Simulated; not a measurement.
# Energy of TiO2 along a shift of atoms along one path

System: TiO2 (Pnnm, 6 atoms in the cell).
Method: DFT r2SCAN+U, scalar-relativistic, plane waves, PAW, Ueff = 4 eV on Ti d, no spin polarisation.

The 8 runs differ only in the geometry, by a shift of atoms along one path in a fixed cell. The shift s is measured from run 5: O3 moves along the Cartesian direction (0.71, −0.71, 0.00), and O4, O5 and O6 with it in fixed proportion. The structure derives from an entry of the Crystallography Open Database.

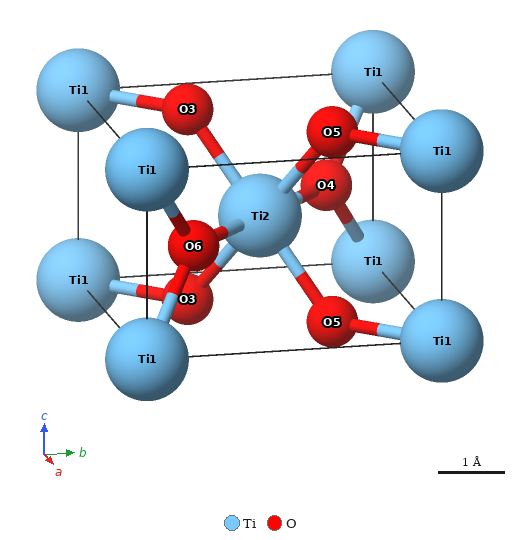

Figure 1. The structure of run 5 (ball-and-stick view of the cell of the calculation, seen slightly off an axis; atoms are numbered from 1 in the order of the input). An atom can appear more than once, as a periodic image.

### Input of run 5
```yaml
crystal:
  lattice:
    - [4.5973635523, 0.0, 0.0]
    - [0.0, 4.5973635523, 0.0]
    - [0.0, 0.0, 2.9928841877]
  atoms:
    - { symbol: Ti, position: [0.0, 0.0, 0.0] }
    - { symbol: Ti, position: [0.5, 0.5, 0.5] }
    - { symbol: O, position: [0.3120614117, 0.2982187801, 0.0] }
    - { symbol: O, position: [0.1879385883, 0.7982187801, 0.5] }
    - { symbol: O, position: [0.6879385883, 0.7017812199, 0.0] }
    - { symbol: O, position: [0.8120614117, 0.2017812199, 0.5] }
basis:
  ecutwfc: 500
kpoints:
  mp_grid: { grid: [6, 6, 8] }
hamiltonian:
  xc: r2scan
  hubbard: { sites: [{ species: Ti, l: d, u_eff: 4.0 }] }
scf:
  occupations: { method: gaussian, width: 0.05 }
output:
  forces: true
  stress: true
  eigenvalues: true
```

Command:
```bash
dft run input.yaml --threads 2 --pin off --max-ram 5120MiB --backend cpu --events-out ev --progress --plain --runs-dir out
```

Run 3 differs from it as follows:
```diff
-    - { symbol: O, position: [0.3120614117, 0.2982187801, 0.0] }
-    - { symbol: O, position: [0.1879385883, 0.7982187801, 0.5] }
-    - { symbol: O, position: [0.6879385883, 0.7017812199, 0.0] }
-    - { symbol: O, position: [0.8120614117, 0.2017812199, 0.5] }
+    - { symbol: O, position: [0.3074472012, 0.3028329906, 0.0] }
+    - { symbol: O, position: [0.1925527988, 0.8028329906, 0.5] }
+    - { symbol: O, position: [0.6925527988, 0.6971670094, 0.0] }
+    - { symbol: O, position: [0.8074472012, 0.1971670094, 0.5] }
```

### Results, with one run withheld

```tsv
run	shift s of O3 (Å)	free energy per atom, from the lowest run given (meV)	pressure (GPa)	gap on the mesh (eV)	force along the path (eV/Å)
1	−0.1650	6.11	−1.04	2.75	0.694
2	−0.1050	1.16	−0.25	2.71	0.314
3	−0.0300	?	?	?	?
4	−0.0150	0.00	−0.06	2.70	−0.153
5	0.0000	0.48	−0.14	2.71	−0.231
6	0.0300	2.05	−0.40	2.72	−0.400
7	0.0450	3.16	−0.58	2.73	−0.491
8	0.0600	4.51	−0.79	2.74	−0.589
```

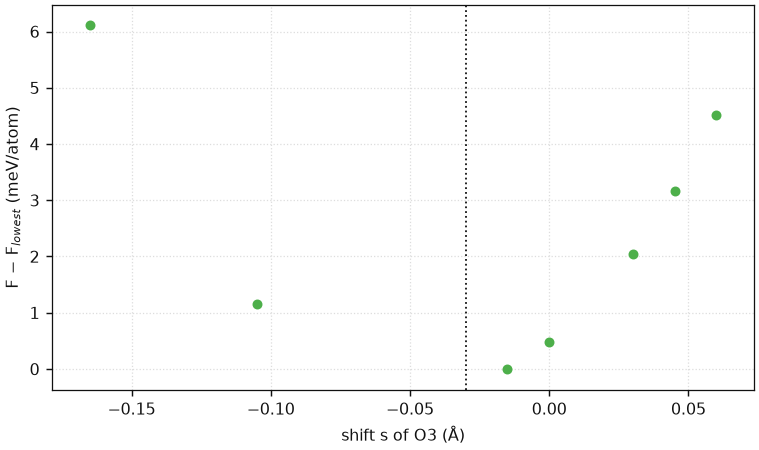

Figure 2. Free energy per atom of the runs given; the dotted line marks run 3.

Estimate the energy of run 3 from the others.

A cubic polynomial in the coordinate, fitted to the 7 runs given, misses them by at most 0.03 meV per atom. With x = s + 0.0214, it reads F = −0.18716 + 21.403 x + 446.05 x² − 56.878 x³ (meV per atom). At run 3 it gives −0.34 meV per atom, and the run itself gives −0.29. The slope of the fit gives a force −dF/ds of −0.082 eV/Å along the path (summed over the atoms that move), and the printed forces give −0.076 eV/Å. The fit has its minimum at s = −0.0453 Å. The gap on the mesh lies between 2.70 eV (run 3) and 2.75 eV (run 1); run 3 has 2.70 eV. These are gaps of this functional on this mesh, which can miss the band edges; they aren't the measured gap.

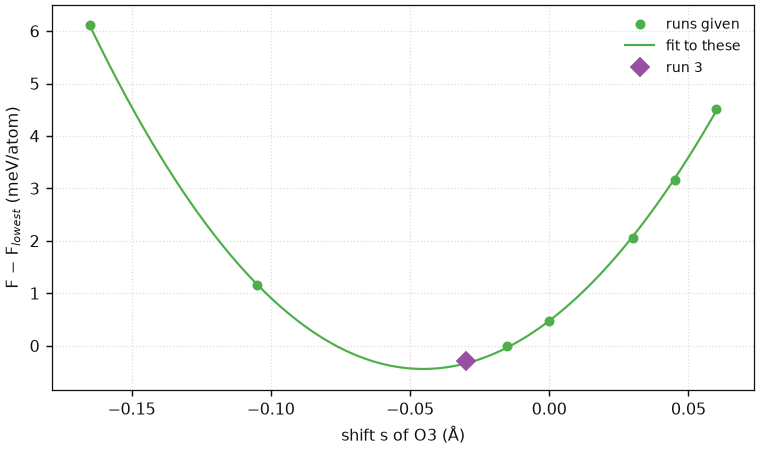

Figure 3. The fit and the withheld run.

### Output, shortened to warnings, some set-up lines, iterations and results (run 3)
```
Basis set: ecut = 500 eV, 1591 PW (Γ), exchange–correlation on 144×144×96 points (64 copies of the dense FFT grid, shifted against one another)
Symmetry: 8 space group operations
k-points: 80 of 288
Initial density: superposition of atomic densities (chi_scale 0.1, normalization cell, long waves of neutral atoms under a Hubbard term (reshape's long-wave potential 0.00 eV rms, cloud 2.26 Å wide))
[...]
SCF iter   1: F=—  HF=-7286.834121 eV  |F-HF|=—  |Δ(HF+E_count)|=         —  Δρ=1.10e-1  dr2=8.11e0  dr2_τ=1.10e0  ethr=3.10e-3  ⟨swp⟩=5.2  Hψ=9623  notcnv=0
SCF iter   2: F=—  HF=-7285.957960 eV  |F-HF|=—  |Δ(HF+E_count)|=   8.76e-1  Δρ=5.01e-2  dr2=7.05e-1  dr2_τ=3.93e-1  ethr=3.10e-3  ⟨swp⟩=3.0  Hψ=5453  notcnv=0  defer=129
SCF iter   3: F=—  HF=-7286.109446 eV  |F-HF|=—  |Δ(HF+E_count)|=   1.51e-1  Δρ=2.59e-2  dr2=2.56e-1  dr2_τ=1.88e-2  ethr=1.47e-3  ⟨swp⟩=2.1  Hψ=3544  notcnv=0  defer=129
SCF iter   4: F=—  HF=-7286.198436 eV  |F-HF|=—  |Δ(HF+E_count)|=   8.90e-2  Δρ=8.84e-3  dr2=3.17e-2  dr2_τ=3.09e-3  ethr=5.34e-4  ⟨swp⟩=2.5  Hψ=3746  notcnv=0  defer=129
SCF iter   5: F=—  HF=-7286.205542 eV  |F-HF|=—  |Δ(HF+E_count)|=   7.11e-3  Δρ=1.82e-3  dr2=1.79e-3  dr2_τ=1.13e-4  ethr=6.61e-5  ⟨swp⟩=2.5  Hψ=3727  notcnv=0  defer=129
SCF iter   6: F=—  HF=-7286.205783 eV  |F-HF|=—  |Δ(HF+E_count)|=   2.40e-4  Δρ=4.79e-4  dr2=1.60e-4  dr2_τ=9.71e-6  ethr=3.73e-6  ⟨swp⟩=2.3  Hψ=3704  notcnv=0  defer=129
SCF iter   7: F=—  HF=-7286.205771 eV  |F-HF|=—  |Δ(HF+E_count)|=   1.18e-5  Δρ=6.22e-5  dr2=4.12e-6  dr2_τ=2.35e-7  ethr=3.33e-7  ⟨swp⟩=2.1  Hψ=3387  notcnv=0  defer=129
SCF iter   8: F=—  HF=-7286.205768 eV  |F-HF|=—  |Δ(HF+E_count)|=   3.33e-6  Δρ=2.50e-5  dr2=4.55e-7  dr2_τ=2.09e-8  ethr=8.58e-9  ⟨swp⟩=2.4  Hψ=3755  notcnv=0  defer=129
SCF iter   9: F=-7286.205768 eV  HF=-7286.205768 eV  |F-HF|=2.12e-8  |Δ(HF+E_count)|=   1.61e-8  Δρ=6.20e-6  dr2=2.76e-8  dr2_τ=2.12e-9  ethr=2.08e-10  ⟨swp⟩=10.7  Hψ=10705  …
SCF 1 converged in 9 iterations: F = -7286.205768 eV  dr2 = 2.76e-8
SCF converged after 9 iterations
Free energy (F): -7286.205768 eV
Harris-Foulkes:  -7286.205768 eV  (|F-HF|=2.12e-8)
Internal energy: -7286.205768 eV  (E = F + TS)
E sigma→0 (E₀):  -7286.205768 eV
Fermi energy:    10.335004 eV
--- Per-component energies (eV) ---
  E_band       = -450.383968
  E_kinetic    = 1249.669287
  E_local      = -3084.316771  (includes V_loc(G=0)·N_el)
  E_nonlocal   = 188.824822
  E_hartree    = 1167.179010
  E_xc         = -483.411175
  E_vxc        = -693.787732  (∫ρ·V_xc dr)
  E_hubbard    = 6.116084  (on-site DFT+U / exact-exchange correction)
  E_vhub       = 4.280156  (the Hubbard potential's part of the band-sum identity)
  E_paw        = -2745.630073  (= ΣΔE_a)
  E_vpaw       = -494.993473  (= ΣTr[D̂ρ^β])
  E_aug_tail   = 0.004739  (compensation charges beyond the density's cutoff)
  E_vtau       = 45.572731  (kinetic-family band-sum trace: ∫τ·v_τ [+ j·A + Jᵃ·Aᵃ] dr)
  E_ewald      = -3584.007013
  E_core_change = -0.634678  (= ΣΔE_core)
  E_smearing   = -0.000000  (= −TS)
  E_closure    = -0.000000  (closes the sum)
  Σ components = -7286.205768   (vs F -7286.205768, Δ=0.00e0)
--- Forces (eV/Å), atoms counted from 1 ---
  atom   1  Ti     0.00000000    -0.00000000     0.00000000
  atom   2  Ti     0.00000000     0.00000000     0.00000000
  atom   3  O     -0.01072665     0.01608962     0.00000000
  atom   4  O      0.01072665     0.01608962     0.00000000
  atom   5  O      0.01072665    -0.01608962     0.00000000
  atom   6  O     -0.01072665    -0.01608962     0.00000000
  max |Σ_I F_I| component: 6.94e-18 eV/Å
--- Stress (GPa, compression-positive) ---
        0.218642       0.000000       0.000000
        0.000000      -0.254791       0.000000
        0.000000       0.000000       0.017732
  P = ⅓ Tr σ = -0.0061 GPa (-0.061 kbar)
Occupation matrices written to [file]
```

Run times: 8 timed runs behind this (r2SCAN+U single point; inputs of 6 atoms) needed 11 to 12 s of wall time each (median 12 s), on 2 threads of AMD EPYC 7R43 (Zen 3). The hosts were shared, and the program was a development build.
